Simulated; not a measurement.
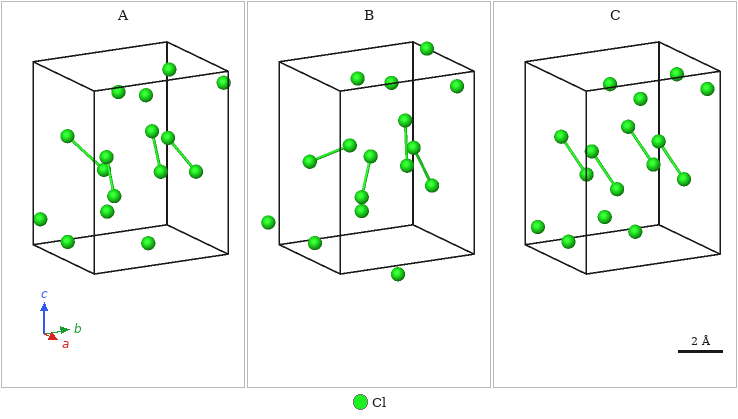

A Born-Oppenheimer molecular dynamics run of a 16-atom cell of Cl (set up in Cmce), 228 fs long. 3 frames in shuffled order; frame C is the first. The picture is a ball-and-stick view of the simulation cell, seen slightly off an axis. Atoms are followed out of the cell.

Level of theory: DFT LDA, scalar-relativistic, plane waves, PAW. Settings: plane-wave cutoff 420 eV; k-point mesh 2 × 2 × 1; Fermi-Dirac smearing 0.19 eV; volume 1.08 times that of the reference cell; Langevin thermostat (NVT); set temperature 2200 K; time step 3 fs; friction 0.02 per fs.

**Put the frames in order of time.**

C, A, B, at 0 fs, 72 fs, 228 fs; the root-mean-square distance from the start grows as 0.00, 0.58, 1.14 Å. In the second half of the run the atoms are, in the root-mean-square, this far from where they began (common drift taken out): Cl 0.94 Å. The molecules turn and drift from their places. Bond changes: one Cl–Cl bond forms at about 102 fs; one Cl–Cl bond breaks at about 168 fs.

The run took about 18 core-minutes on a shared host.
